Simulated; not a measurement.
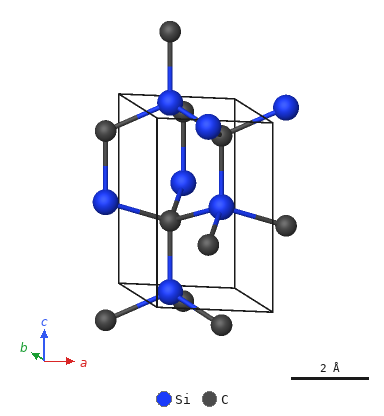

The crystal in a ball-and-stick representation, seen slightly off an axis. Lines trace the edges of the conventional unit cell. Atoms of adjacent cells appear where they bond to atoms in the box. Cell: a = 3.08 Å, b = 3.08 Å, c = 5.05 Å, α = 90.00°, β = 90.00°, γ = 120.00°.

The initial geometry was a structure as deposited in the Crystallography Open Database. Earlier steps of the study may have refined or changed the cell and positions. An electronic-structure calculation with the program was run on it.

> State composition, symmetry and coordination.

Formula: SiC. The lattice is primitive hexagonal and the space group P6_3mc (No. 186). This arrangement goes by the name wurtzite. In the cell are 2 Si, 2 C, which makes 2 formula units. Around each Si lie four C in a tetrahedral arrangement at about 1.9 Å. C bonds to four Si in a tetrahedral arrangement at about 1.9 Å. The bonds build a three-dimensional framework.

All computed values are from DFT PBEsol, scalar-relativistic, plane waves, PAW. Settings: a kinetic-energy cutoff of 420 eV, a 12×12×6 mesh of k-points, Gaussian smearing of 0.02 eV, no spin polarisation.

> Metal or not?

A semiconductor at this level, with a gap of 2.12 eV, indirect.

> How charged are the atoms, by the Bader scheme?

Si +2.76 e; C -2.76 e.

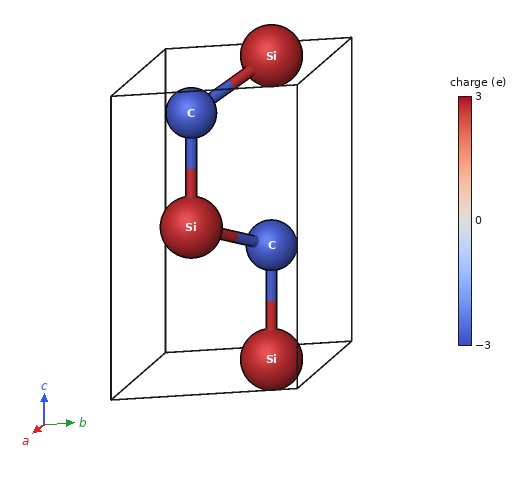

The atoms coloured by those charges. The run's cell of 4 atoms is drawn.

> Can this geometry be taken as optimised?

Yes. All forces vanish to within 0.01 eV/Å. The pressure is 0.0 GPa, close to zero.

Time and hardware: the PBEsol single point behind this (4 atoms in its input) took 60 s of wall time on one thread of Arm Neoverse V1, with a peak memory of 0.35 GiB. Launch command: `dft run input.yaml --threads 1 --pin off --max-ram 2560MiB --backend cpu --events-out ev --progress --plain --runs-dir out`. The host was shared with other jobs. The program was a development build.
